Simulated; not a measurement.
System: VO2.

```
CELL_PARAMETERS angstrom
4.53000 0.00000 0.00000
0.00000 4.53000 0.00000
0.00000 0.00000 2.86900
ATOMIC_POSITIONS crystal
V 0.00000 0.00000 0.00000
V 0.50000 0.50000 0.50000
O 0.30500 0.30500 0.00000
O 0.19500 0.80500 0.50000
O 0.69500 0.69500 0.00000
O 0.80500 0.19500 0.50000
```

Space group P4₂/mnm; computed without spin polarisation; Hubbard U of 4 eV on V d only.

The calculation used DFT PBEsol+U, scalar-relativistic, plane waves, PAW.

What will maps of the valence pseudo-density and electron localisation function show?

Answer. V–O (1.90 Å): ρ at the midpoint is about 0.8 e/Å³; the ELF peaks at about 0.80 in the valence shell of O, 0.6 Å from its nucleus, and is about 0.20 at the midpoint; no shared electron pair shows on this line.
V–O (1.95 Å): ρ at the midpoint is about 0.66 e/Å³; the ELF peaks at about 0.85 in the valence shell of O, 0.6 Å from its nucleus, and is about 0.15 at the midpoint: no localised pair shows between them.

Does the calculation make it a metal, or give it a gap?

Answer. It has no gap at the Fermi level in this calculation; for some compounds with open d or f shells that is a failure of the functional, or of the magnetic order tried, and not a property.

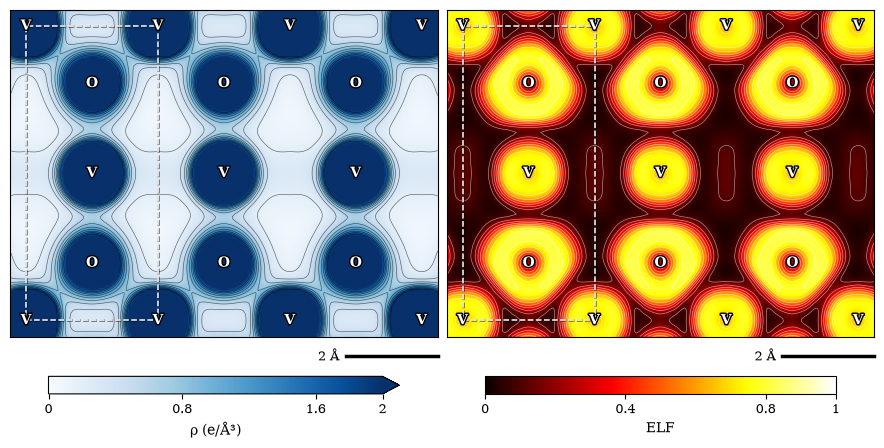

Computed valence pseudo-density and electron localisation function on the (110) plane of the conventional cell, in this order. 

Run time: the PBEsol+U single point behind this (6 atoms in its input) took 2.6 s of wall time on 4 threads of Intel Xeon 6975P-C (Granite Rapids), with a peak memory of 0.54 GiB. Launch command: `dft run input.yaml --threads 4 --pin off --max-ram 8192MiB --backend cpu --events-out ev --progress --plain --runs-dir out`. The host was shared with other jobs. The program was a development build.
